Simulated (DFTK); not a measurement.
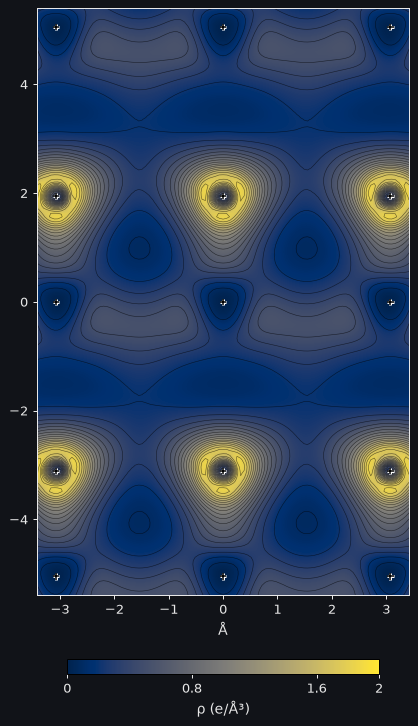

The valence charge density (pseudo) on a plane through atoms (crosses mark nuclei in the plane).

Level of theory: Kohn-Sham DFT of a periodic cell, PBE, dojo.nc.sr.PBE.v0_4_1.standard.upf in DFTK 0.8.2.

Candidates:
A. ScF3, a = 4.01 Å, b = 4.01 Å, c = 4.01 Å, α = 90.00°, β = 90.00°, γ = 90.00°. Space group Pm-3m; computed pressure about 3 GPa in this cell.
B. SiC, a = 3.08 Å, b = 3.08 Å, c = 5.05 Å, α = 90.00°, β = 90.00°, γ = 120.00°. Space group P6₃mc; not relaxed (largest force 0.8 eV/Å); computed pressure about 4 GPa in this cell.
C. Ca, a = 4.41 Å, b = 4.41 Å, c = 4.39 Å, α = 90.00°, β = 90.00°, γ = 90.00°. Space group I4/mmm; a cell that goes back to a database of computed crystals (as listed there, or changed since), not necessarily the ambient phase.

> Which system is this?

Candidate B: SiC on the (100) plane of the conventional cell, which holds Si and C. Si–C (1.94 Å): ρ at the midpoint is about 0.8 e/Å³.

Timing: 3 timed runs behind this (PBE single point) needed 2.8 to 3.2 min of wall time each, on one thread of various AMD EPYC and Intel Xeon processors. Launch command: `julia --threads=1 run.jl`. The hosts were shared with other jobs.
